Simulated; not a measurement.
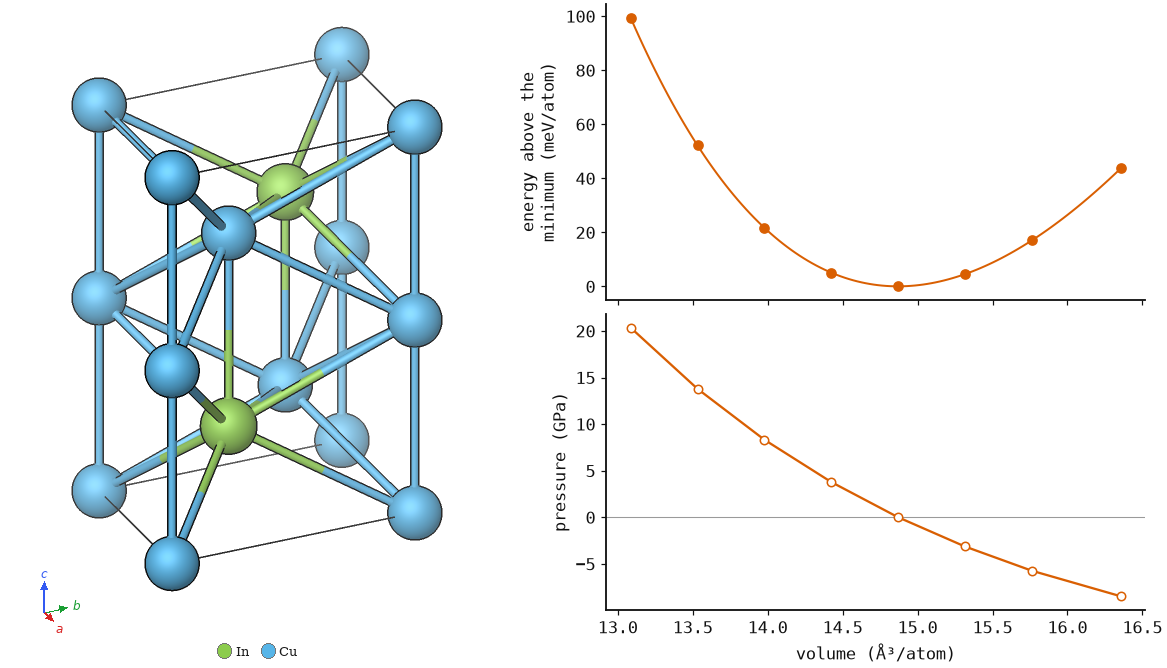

Method: third-order Birch-Murnaghan fit to density functional energies at scaled volumes of the given relaxed cell, shape and atoms relaxed at each volume (as far as symmetry leaves them free); energies count from the fitted minimum; plane waves with PAW datasets, Γ-centred k mesh. Level: r2SCAN, no spin polarisation.

- wave cutoff: 500 eV
- k mesh: 12×12×8
- occupations: Gaussian
- smearing width: 0.1 eV

Cell as given: a = 4.414 Å, b = 4.414 Å, c = 5.287 Å, α = 90.00°, β = 90.00°, γ = 120.00°; 6 atoms.

Caption: Energy above the minimum and pressure against volume for InCu₂, space group P6_3/mmc (No. 194). The conventional cell is drawn beside the plot.

A third-order Birch–Murnaghan fit gives V0 = 14.87 Å³/atom, B0 = 114 GPa and B′ = 5.2. The energy above the minimum is 99.4 meV/atom at volume 13.086 Å³/atom and 43.7 meV/atom at 16.357 Å³/atom; the lowest computed point is at volume 14.870 Å³/atom (0.0 meV/atom). The pressure falls from 20.34 GPa at volume 13.086 Å³/atom to −8.49 GPa at 16.357 Å³/atom, and changes sign near 14.87 Å³/atom. The solid is metallic at every point.

Wall times with 6 atoms in the input, where recorded: r2SCAN fixed-volume relaxation (7 runs), 1.8 to 2.9 min each on one thread of Intel Xeon Platinum 8259CL (Skylake/Cascade Lake); r2SCAN cell relaxation, 4.9 min on one thread of Arm Neoverse V1. Each time covers all that its run computed. The hosts were shared with other jobs. The program was a development build.
